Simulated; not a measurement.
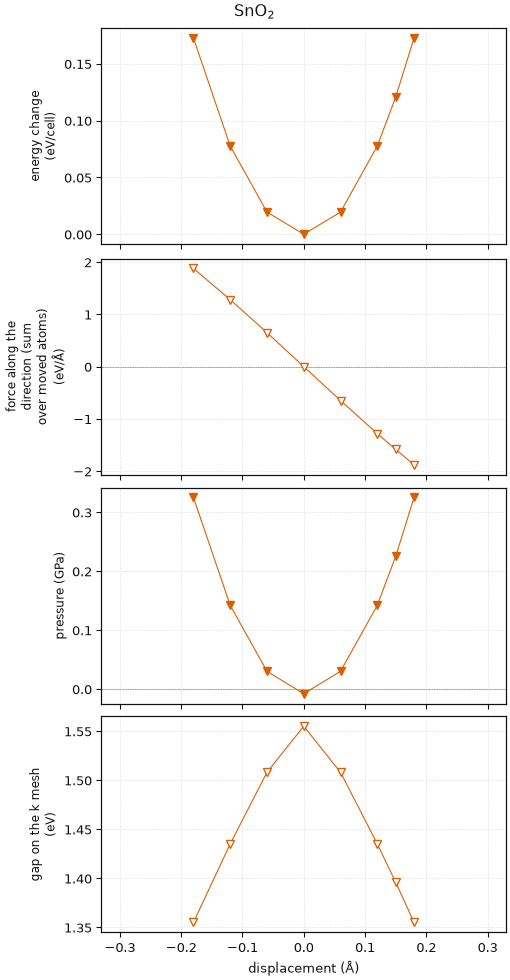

The plot gives the computed energy change, force along the direction (sum over moved atoms), pressure and gap on the k mesh against displacement for SnO₂, space group R-3m (No. 166).

Structure:
```yaml
crystal:
  lattice:
    - [-3.20783, -1.85204, 4.08138]
    - [3.20783, -1.85204, 4.08138]
    - [0.00000, 3.70408, 4.08138]
  atoms:
    - { symbol: Sn, position: [0.50000, 0.50000, 0.50000] }
    - { symbol: Sn, position: [0.00000, 0.00000, 0.50000] }
    - { symbol: Sn, position: [0.00000, 0.50000, 0.00000] }
    - { symbol: Sn, position: [0.50000, 0.00000, 0.00000] }
    - { symbol: O, position: [0.24519, 0.24519, 0.24519] }
    - { symbol: O, position: [0.74519, 0.74519, 0.24519] }
    - { symbol: O, position: [0.74519, 0.24519, 0.74519] }
    - { symbol: O, position: [0.24519, 0.74519, 0.74519] }
    - { symbol: O, position: [0.75481, 0.75481, 0.75481] }
    - { symbol: O, position: [0.25481, 0.25481, 0.75481] }
    - { symbol: O, position: [0.25481, 0.75481, 0.25481] }
    - { symbol: O, position: [0.75481, 0.25481, 0.25481] }
```

Computed with an electronic-structure code: one atom of a crystal moved along a line, all else fixed, by plane-wave density functional theory with PAW datasets, free energies less that of the undisturbed cell, pressure positive in compression; scalar-relativistic. Level: LDA, no spin polarisation.

```json
{"setting": "wave cutoff", "value": "420 eV"}
{"setting": "k mesh", "value": "6×6×6"}
{"setting": "occupations", "value": "Gaussian"}
{"setting": "smearing width", "value": "0.05 eV"}
{"setting": "k shift", "value": "(0, 0, 0) (mesh steps)"}
{"setting": "start", "value": "relaxed"}
{"setting": "moved atom", "value": "1"}
{"setting": "direction", "value": "(0, 0, 1) (Cartesian unit vector)"}
```

The points at displacement −0.24, −0.12, 0.06, 0.18 and 0.3 follow from computed ones by symmetry.

The points at displacement −0.30 Å, −0.24 Å, 0.21 Å, 0.24 Å, 0.27 Å and 0.30 Å are left out of the plot. What values does the calculation give there?

```
displacement (Å)  energy change (eV/cell)  force along the direction (sum over moved atoms) (eV/Å)  pressure (GPa)  gap on the k mesh (eV)
           -0.30                   0.4617                                                     2.90           0.874                   1.184
           -0.24                   0.3018                                                     2.42           0.572                   1.271
            0.21                   0.2331                                                    -2.16           0.441                   1.313
            0.24                   0.3018                                                    -2.42           0.572                   1.271
            0.27                   0.3782                                                    -2.67           0.716                   1.228
            0.30                   0.4617                                                    -2.90           0.874                   1.184
```

Run times: 9 of the runs behind this (LDA single point; inputs of 12 atoms) needed 24 to 43 s of wall time each (median 34 s), on one thread of Arm Neoverse V2. Launch command: `dft run input.yaml --threads 1 --pin off --max-ram 2560MiB --backend cpu --events-out ev --progress --plain --runs-dir out`. The hosts were shared with other jobs. The program was a development build.
